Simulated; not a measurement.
**A Fermi-surface study of MnSe (P4/nmm)**

Input

```yaml
crystal:
  lattice:
    - [3.613289, 0.0, 0.0]
    - [0.0, 3.613289, 0.0]
    - [0.0, 0.0, 6.246356]
  atoms:
    - { symbol: Mn, position: [0.0, 0.0, 0.0], spin: 4.0 }
    - { symbol: Mn, position: [0.5, 0.5, 0.0], spin: 4.0 }
    - { symbol: Se, position: [0.5, 0.0, 0.750317] }
    - { symbol: Se, position: [0.0, 0.5, 0.249683] }
basis:
  ecutwfc: 420
kpoints:
  mp_grid: { grid: [12, 12, 6] }
hamiltonian:
  xc: lda
scf:
  occupations: { method: gaussian, width: 0.05 }
output:
  forces: true
  eigenvalues: true
  eigenstates:
    nscf_kmesh: { grid: [28, 28, 16] }
    top_band: c6
    de_dk: true
    localisation: true
  stress: true
  populations: true
checkpoint:
  write: ck
  compress: false
  write_wavefunctions: false
  write_every: 100000
magnetization:
  spin_polarized: true
```

Run with:

```sh
dft run input.yaml --threads 1 --pin off --max-ram 3072MiB --backend cpu --events-out ev --progress --plain --runs-dir out
```

Level of theory: DFT LDA, scalar-relativistic, plane waves, PAW; levels and slopes on a dense k mesh at the converged density. Collinear spin polarisation. k mesh for the levels: 28×28×16. Cell and positions as given, without relaxation (residual pressure −8 GPa, largest force 1.0 eV/Å). The cell comes from a database of computed structures, not from a measurement.

### 1. The sheets

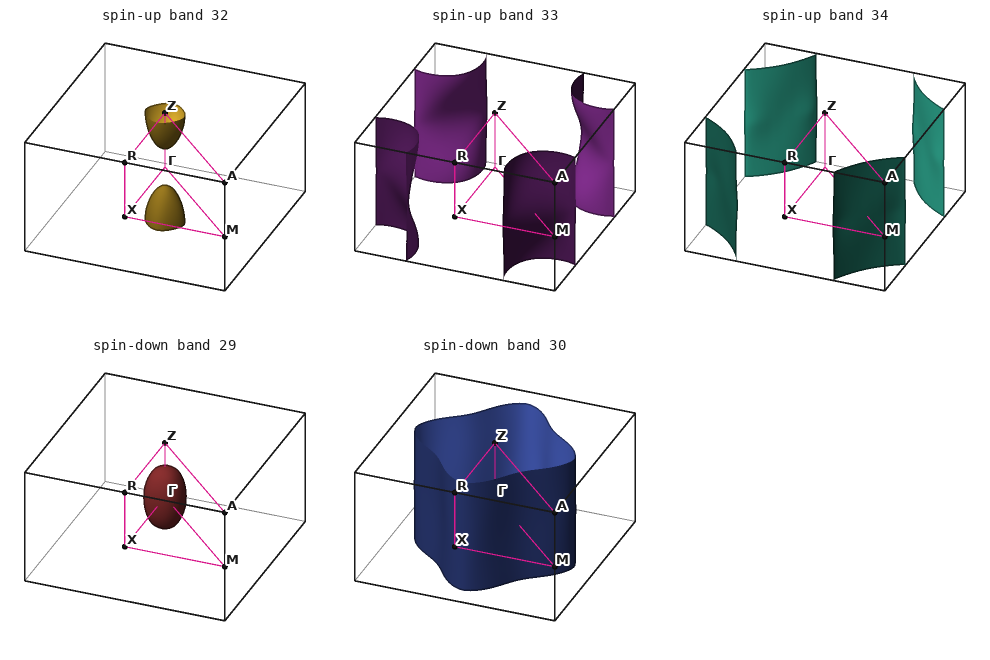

The figure shows the computed Fermi surface of this crystal. Each panel holds one band. The brighter face of a sheet looks towards empty states.

> Describe the Fermi surface sheet by sheet.

Five bands cross the Fermi level; this is a quasi-two-dimensional metal. Spin-up band 31 ends within 16 meV of the level without crossing it.

Spin-up band 32: one hole pocket centred at Z (1.2 % of the zone).
Spin-up band 33: one open electron tube parallel to Γ–Z.
Spin-up band 34: one open electron tube parallel to Γ–Z.
Spin-down band 29: one hole pocket centred at Γ (1.2 % of the zone).
Spin-down band 30: one open hole tube parallel to Γ–Z.
A pocket cut by a face of the zone is counted once with the part on the opposite face.
The shape of the surface of spin-up band 32 changes its kind within 0.03 eV of this level, so small parts may appear, vanish, join or separate.

### 2. The two spins

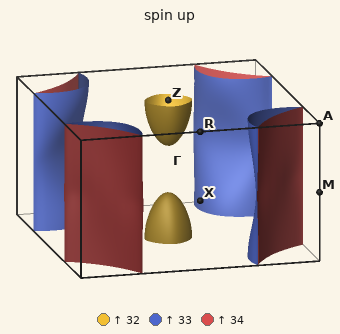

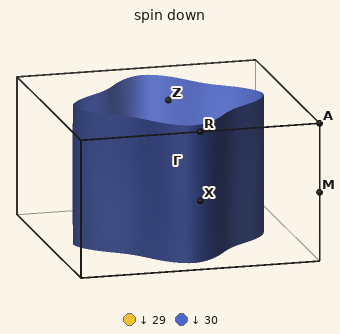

Spin-resolved Fermi surfaces of this crystal; the net moment is 2.8 μB per cell, and spin up is the majority channel.

> What is the spin polarisation of the states at the Fermi level?

Spin up has three and spin down two bands crossing, with 1.2 and 0.56 states/eV per cell, so (N↑ − N↓)/(N↑ + N↓) = 0.36.

### 3. Speeds

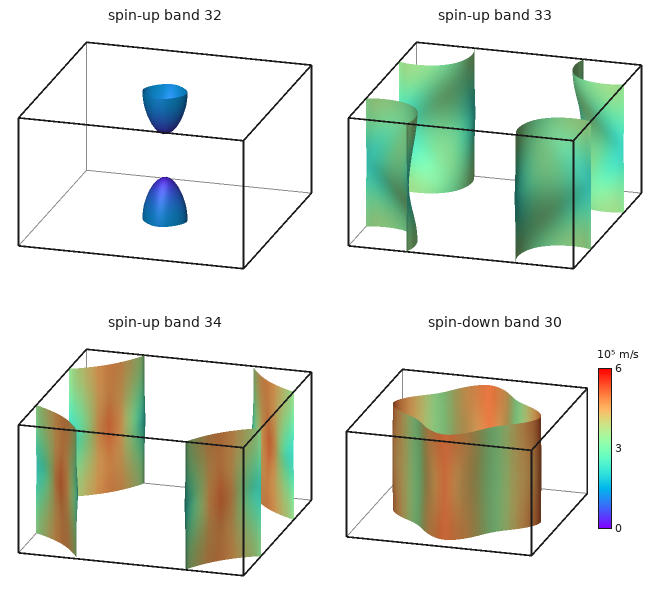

Fermi surface of this crystal (the four sheets of greatest area among five bands), coloured by the Fermi speed.

> How fast are the electrons on each sheet?

Spin-up band 32: 0.42 to 1.4 × 10⁵ m/s over most of the sheet, 0.94 × 10⁵ m/s on average over states. Spin-up band 33: 2.3 to 3.5 × 10⁵ m/s over most of the sheet, 3.0 × 10⁵ m/s on average over states. Spin-up band 34: 2.4 to 4.7 × 10⁵ m/s over most of the sheet, 3.8 × 10⁵ m/s on average over states. Spin-down band 30: 3.4 to 5.0 × 10⁵ m/s over most of the sheet, 4.2 × 10⁵ m/s on average over states.

### 4. Cuts and bands

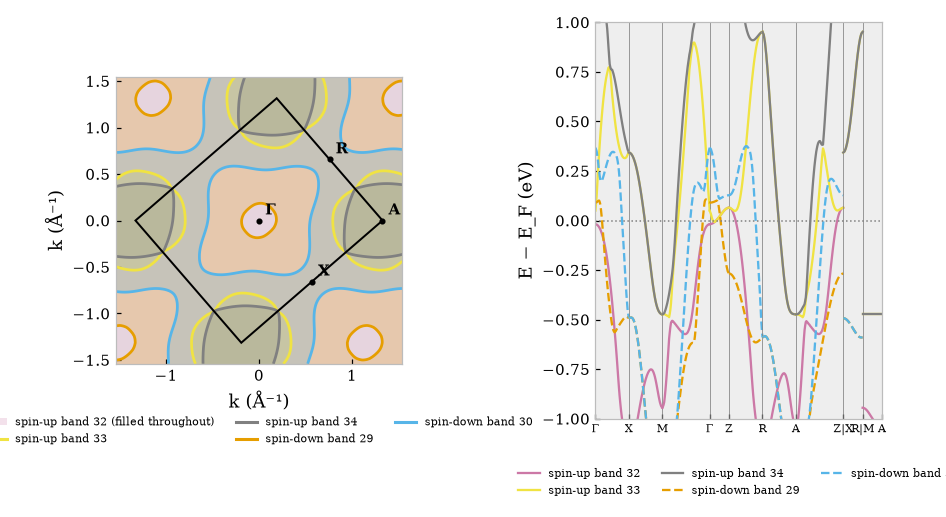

This crystal: cut through the Fermi surface in the plane through Γ, A and R, filled states shaded, and the bands that cross the Fermi level.

> For each band, read its level at the labelled points (eV from the Fermi level).

| band | Γ | Z | M | A | R | X |
| --- | --- | --- | --- | --- | --- | --- |
| spin-up band 32 | −0.02 | +0.07 | −0.94 | below | below | below |
| spin-up band 33 | +0.05 | +0.07 | −0.47 | −0.47 | +0.95 | +0.34 |
| spin-up band 34 | above | above | −0.47 | −0.47 | +0.95 | +0.34 |
| spin-down band 29 | +0.09 | −0.27 | below | below | −0.59 | −0.49 |
| spin-down band 30 | +0.37 | +0.13 | below | below | −0.59 | −0.49 |

Negative values are filled states; "above" and "below" lie outside the plotted window.

### 5. Weight on the atoms

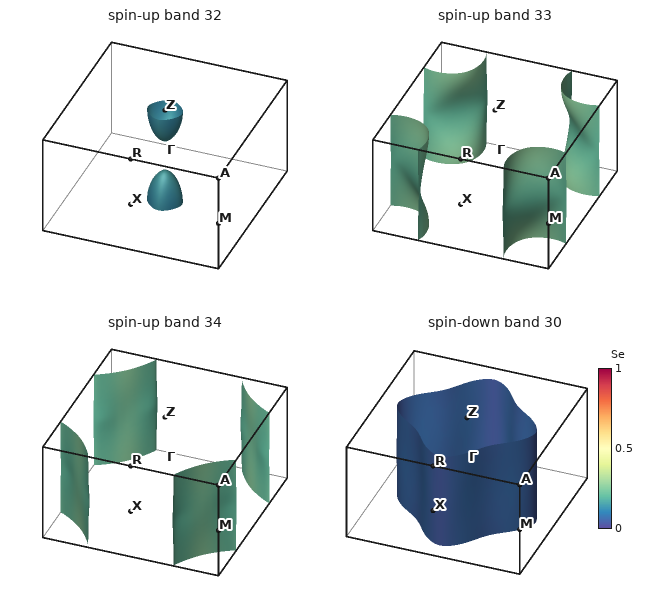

Fermi surface of this crystal (the four sheets of greatest area among five bands), coloured by the weight of the states on Se (Voronoi cells).

> How much Se character do the sheets have, and what else?

Spin-up band 32: Mn (85 %) and Se (15 %). Spin-up band 33: Mn (76 %) and Se (24 %). Spin-up band 34: Mn (78 %) and Se (22 %). Spin-down band 30: Mn (94 %); Se holds 6 %.

Without a Hubbard term a metal in such a compound can be an artefact; the real solid may be a magnetic insulator. The run ends with a net moment of 2.8 μB a cell, the order reached from its starting moments, not necessarily the lowest. Spin-orbit coupling is left out; with Se it can split, shift or remove sheets. A band edge lies within 0.03 eV of the Fermi level, so pockets and density of states there aren't settled. Necks and pockets thinner than about two mesh steps aren't resolved, so separate pockets may in truth be joined.

Time for the whole run: 6.1 min on 1 thread of Arm Neoverse V2 (shared host), peak memory 2.6 GiB.
